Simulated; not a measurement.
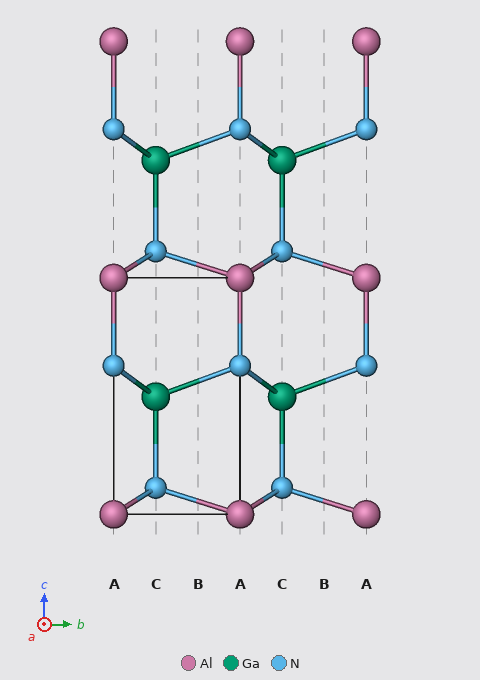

Projection along an edge of the hexagonal mesh, stacking direction c upwards. The dashed lines mark the three columns A (0, 0), B (1/3, 2/3) and C (2/3, 1/3). The sequence starts with the first layer at or above the cell's origin.

AlGaN2: the input geometry of an electronic-structure calculation (not necessarily at equilibrium).

List the layers of one repeat.

Answer. Al(A) – N(C) – Ga(C) – N(A) (four layers in 5.10 Å).

How are the N layers alone stacked?

Answer. N layers alone: CA, the hexagonal close-packed type.

Which positions between or in the N layers do the other atoms fill?

Answer. Ga: one tetrahedral site; Al: one tetrahedral site in each hexagonal cell.

A run of the LDA single point behind this took 6.3 s of wall time on one thread of Intel Xeon Platinum 8488C (Sapphire Rapids). Shared host; development build.
